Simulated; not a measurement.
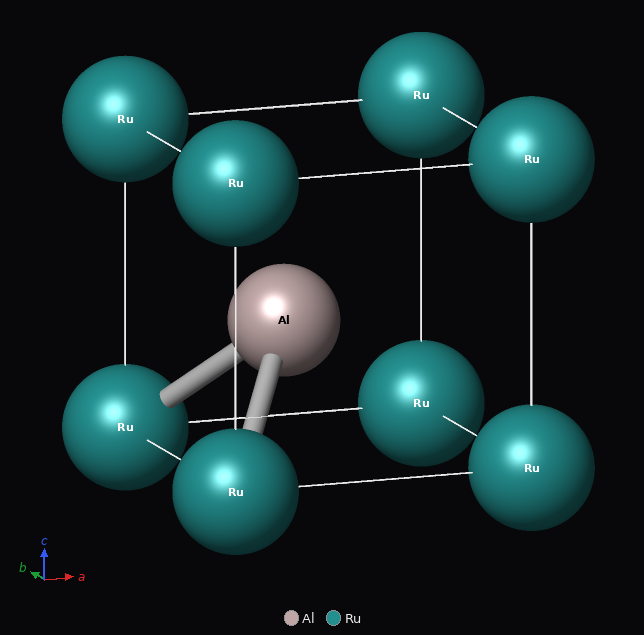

This ball-and-stick model is shown slightly off an axis. The conventional unit cell is drawn as a box.

The lattice constants are a = 2.99 Å, b = 2.99 Å, c = 2.99 Å, α = 90.00°, β = 90.00°, γ = 90.00°.

Question: Give the chemical formula.

Answer: AlRu. The cell holds 1 Al, 1 Ru, counting shared atoms by their share.

Question: Name the space group.

Answer: Pm (No. 6), with Al on 1b and Ru on 1a.

Provenance: a structure as deposited in the Crystallography Open Database. The cell was then strained or its atoms displaced on purpose. An electronic-structure calculation with the program was run on it.

At this level of theory the run's own cell isn't at rest (compressed, at 22 GPa and force components up to 4.7 eV/Å), so its distances can differ from those at equilibrium, the more so the softer the solid.

The PBE single point behind this (2 atoms in its input) took 89 s (wall time) on one thread of Intel Xeon at 2.5 GHz (Skylake/Cascade Lake), with a peak memory of 0.76 GiB. The host was shared, and the program was a development build.
